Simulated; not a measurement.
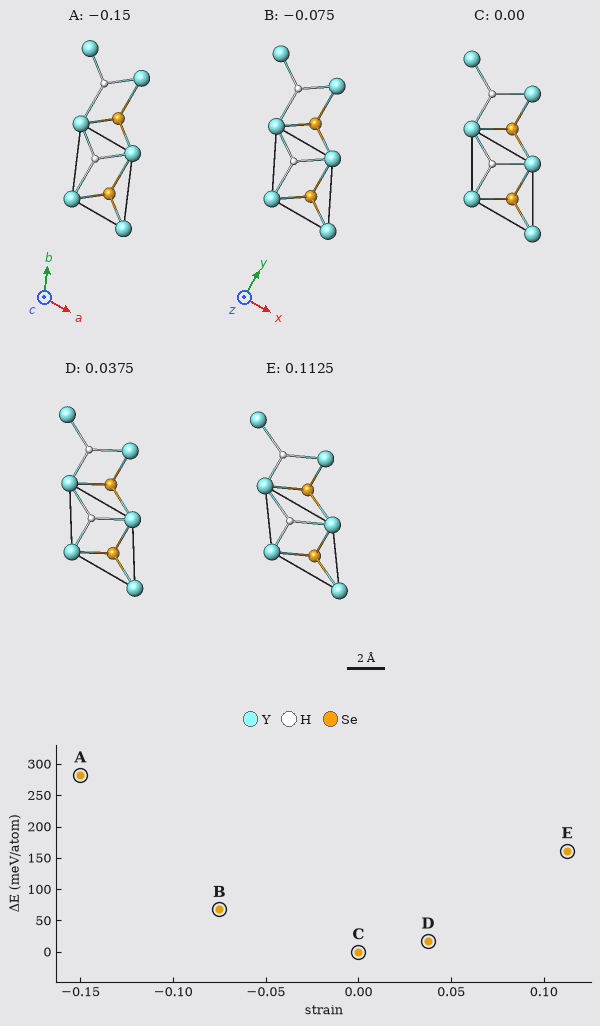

A scan of crystalline YHSe (P-6m2): the cell is strained along x and oppositely along y, with the atoms kept at their fractional coordinates. x, y and z are the Cartesian axes of the input. The lettered frames are marked on the plot. A ball-and-stick model of the cell of the calculation, repeated 1 × 2 × 1 with one cell outlined, seen along the c axis.

Method: DFT LDA, scalar-relativistic, plane waves, PAW. Set-up: plane-wave cutoff 420 eV; k-point mesh 9 × 9 × 8; occupations gaussian; smearing width 0.05 eV; no spin polarisation. Energies (free energies at the smearing named) are counted from the cell as listed in its source, which wasn't relaxed.

Describe the profile.

Answer. Of the computed points the lowest is at the strain 0.00, 0.0 meV/atom. The unrelaxed reference is under a pressure of −5.6 GPa. The distortion takes the space group from P-6m2 to Amm2. At the strain −0.15 the cell of the drawing goes a 3.841 → 3.265 Å, b 3.841 → 4.159 Å, γ 120.0° → 113.1°.

The computed points:

```tsv
strain	ΔE (meV/atom)
−0.1500	282.5
−0.0750	67.6
0.0000	0.0
0.0375	17.1
0.1125	161.4
```

Time and hardware: 5 of the runs behind this (LDA single point; inputs of 3 atoms) took 5.9 to 12 s of wall time each (median 11 s), on one thread (processor not recorded). The program was a development build.
